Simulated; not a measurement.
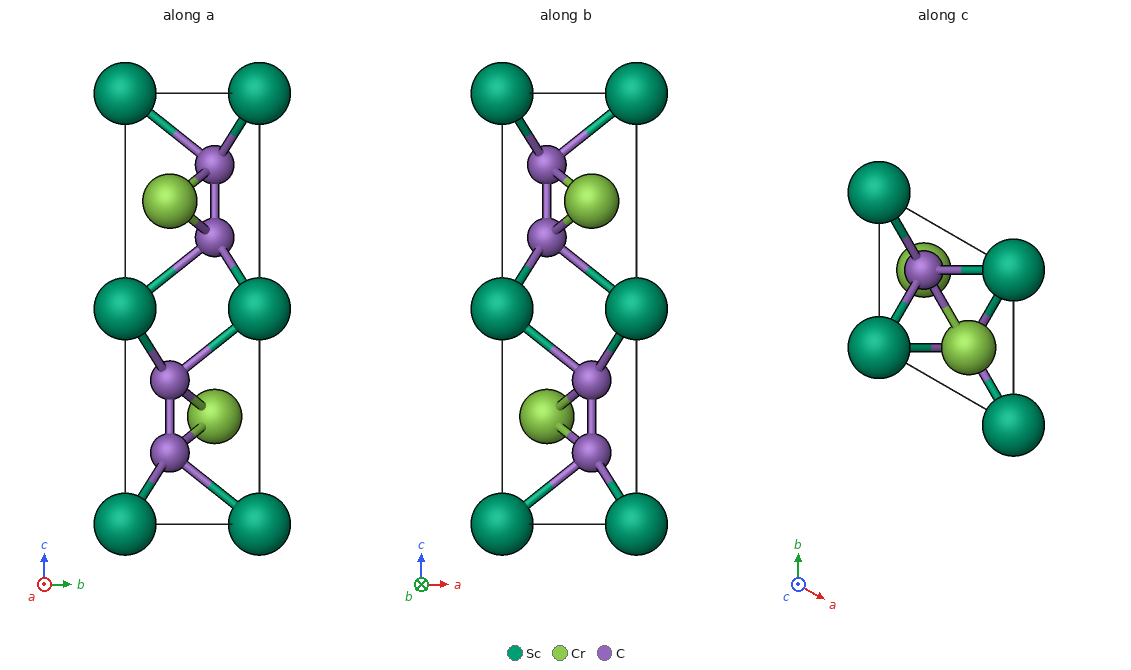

We look at a ball-and-stick model of the crystal along the a axis, along the b axis and along the c axis. Atoms at the boundary of the conventional unit cell (the box) are drawn once for each face, edge or corner they touch.

Unit-cell dimensions: a = 3.246 Å, b = 3.246 Å, c = 9.011 Å, α = 90.00°, β = 90.00°, γ = 120.00°.

The composition is ScCrC$_{2}$.

Q: Determine the space group.

A: P6_3/mmc (No. 194), with Sc on 2a, Cr on 2c and C on 4f.

Q: How far does the bonding extend?

A: The bonds build a three-dimensional framework.

The initial geometry was a structure listed in the Materials Project. Earlier steps of the study, as a rule a relaxation of our own, may have changed the cell and positions, so they can lie some per cent off the listed ones. The program was used for an electronic-structure calculation on it.

The PBE single point behind this (8 atoms in its input) took 17 s of wall time on one thread of Arm Neoverse V1, with a peak memory of 0.4 GiB. The host was shared, so the time is rough. The program was a development build.
